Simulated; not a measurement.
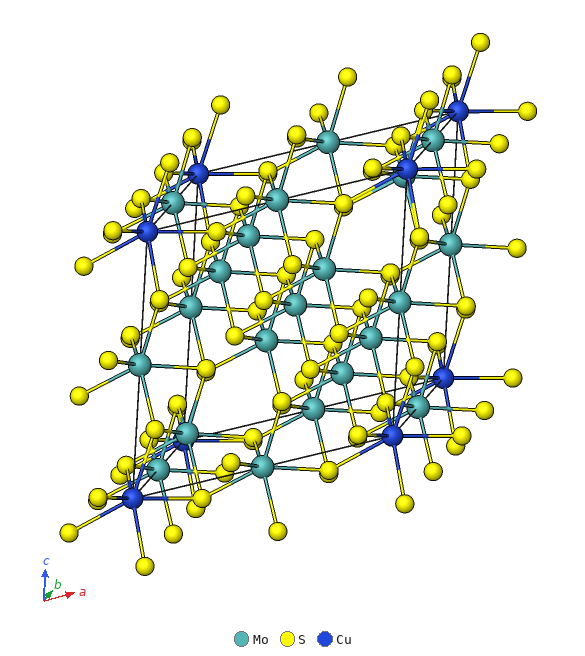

Structure drawing (ball-and-stick), viewed slightly off an axis. Thin lines show the simulation cell, with boundary atoms drawn in all their periodic places. Some atoms of the next cells are drawn as well. Cell: a = 9.158 Å, b = 9.158 Å, c = 9.158 Å, α = 73.13°, β = 73.13°, γ = 73.13°.

- It has the composition CuMo12S24.
- With Z = 1, the cell contains 1 Cu, 12 Mo, 24 S.
- Each Mo has six S in a trigonal prismatic arrangement at about 2.4 Å. About every Cu there are six S in a distorted trigonal prismatic arrangement at about 2.5 Å. Some metal-metal contacts may not be counted.
- The bonds build a three-dimensional framework.

The model was built from a structure listed in the Materials Project, repeated into a supercell with a point defect put in. The atoms were relaxed in a fixed cell with DFT PBE+D3(BJ), scalar-relativistic, plane waves, PAW.

Time and hardware: the PBE+D3(BJ) relaxation behind this (37 atoms in its input) took 2.5 min of wall time on 4 threads of Arm Neoverse V2, with a peak memory of 3.1 GiB. The host was shared with other jobs. The program was a development build.
